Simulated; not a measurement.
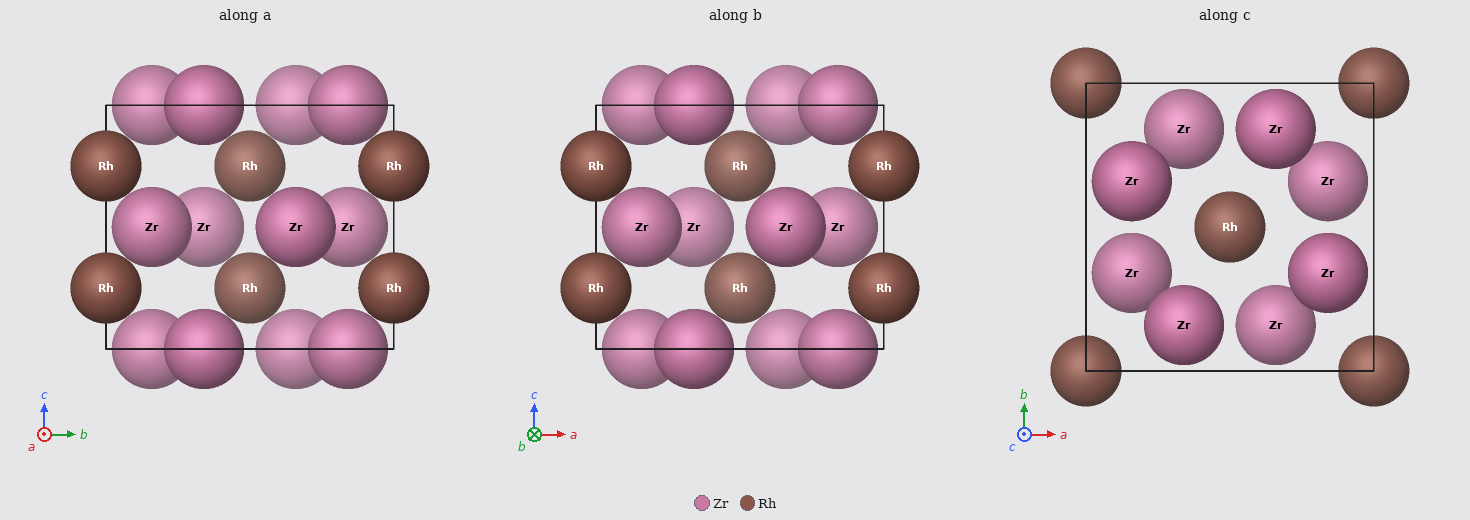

Spheres-only drawing of the structure, looking along the a axis, along the b axis and along the c axis. The frame is the conventional unit cell; atoms at its boundary are shown with their periodic copies.

The box has a = 6.28 Å, b = 6.28 Å, c = 5.32 Å, α = 90.00°, β = 90.00°, γ = 90.00°.

The composition is Zr₂Rh.

### To which lattice type does it belong?

Body-centred tetragonal.

### Identify the space group.

I4/mcm (No. 140), with Zr on 8h and Rh on 4a.

The cell started as a structure based on an entry of the Crystallography Open Database. It was relaxed at fixed volume with the program, DFT PBEsol, scalar-relativistic, plane waves, PAW.

At this level of theory the run's own cell isn't at rest (compressed, at 16 GPa), so its distances can differ from those at equilibrium, the more so the softer the solid.

Time and hardware: the PBEsol fixed-volume relaxation behind this (6 atoms in its input) took 88 s of wall time on one thread of Arm Neoverse V1, with a peak memory of 0.53 GiB. The host was shared, and the program was a development build.
